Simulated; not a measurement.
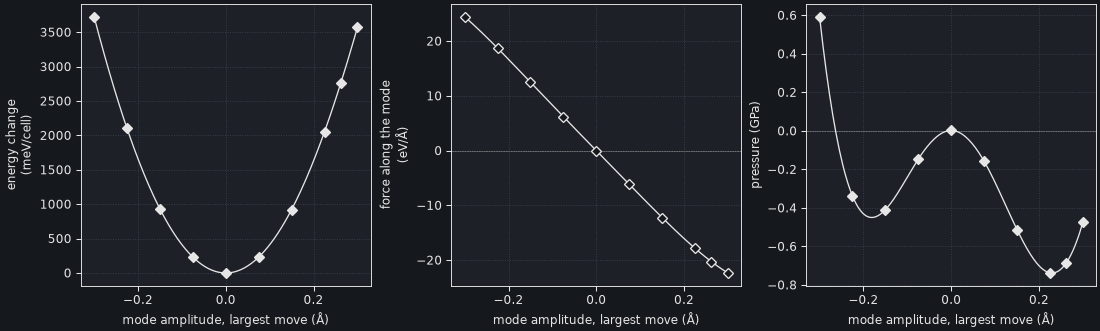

Plotted: energy change, force along the mode and pressure against mode amplitude for BN, space group P6_3mc (No. 186).

Starting cell:
```
CELL_PARAMETERS angstrom
2.54397 0.00000 0.00000
-1.27198 2.20314 0.00000
0.00000 0.00000 8.41549
ATOMIC_POSITIONS crystal
B 0.66667 0.33333 0.49990
B 0.66667 0.33333 0.99990
B 0.33333 0.66667 0.24990
B 0.33333 0.66667 0.74990
N 0.66667 0.33333 0.31260
N 0.66667 0.33333 0.81260
N 0.33333 0.66667 0.06260
N 0.33333 0.66667 0.56260
```

Displacement pattern for amplitude 1 (x, y, z for each atom, in the order of the cell):
```json
{"atom": "B1", "x": "0.66", "y": "0.66", "z": "0.00"}
{"atom": "B2", "x": "0.66", "y": "0.66", "z": "0.00"}
{"atom": "B3", "x": "-0.66", "y": "-0.66", "z": "0.00"}
{"atom": "B4", "x": "-0.66", "y": "-0.66", "z": "0.00"}
{"atom": "N5", "x": "-0.71", "y": "-0.71", "z": "0.00"}
{"atom": "N6", "x": "-0.71", "y": "-0.71", "z": "0.00"}
{"atom": "N7", "x": "0.71", "y": "0.71", "z": "0.00"}
{"atom": "N8", "x": "0.71", "y": "0.71", "z": "0.00"}
```

Method: a normal mode of the cell frozen into a crystal at growing amplitude, by plane-wave density functional theory with PAW datasets, free energies less that of the undisturbed cell, pressure positive in compression; scalar-relativistic. Level: r2SCAN, no spin polarisation.

```
       setting                   value
   wave cutoff                  500 eV
        k mesh                 12×12×4
   occupations                Gaussian
smearing width                 0.05 eV
       k shift  (0, 0, 0) (mesh steps)
         start                 relaxed
```

> Is the starting structure at a minimum along this coordinate?

Yes: the energy rises on both sides of the starting structure, which is therefore a minimum along this path.

> How does the force along the mode vary with mode amplitude?

It falls from 24.5 eV/Å at mode amplitude −0.3000 Å to −22.4 eV/Å at 0.3000 Å, and changes sign near 0.000 Å.

> Read off the course of the pressure.

It goes from 0.593 GPa at mode amplitude −0.3000 Å to −0.474 GPa at 0.3000 Å, not monotonically, with a low of −0.737 GPa at 0.2250 Å, and changes sign near −0.252 Å.

> What does the calculation give for the harmonic force constant k (E = k x²/2 near the start)?

82.2 eV/Å².

> What does the calculation give for the phonon wavenumber?

487 cm⁻¹.

Timing: 10 of the runs behind this (r2SCAN single point; inputs of 8 atoms) took 3.2 to 14 s of wall time each (median 11 s), on 2 threads of Intel Xeon 6975P-C (Granite Rapids). Launch command: `dft run input.yaml --threads 2 --pin off --max-ram 5120MiB --backend cpu --events-out ev --progress --plain --runs-dir out`. The hosts were shared, so the times are rough. The program was a development build.
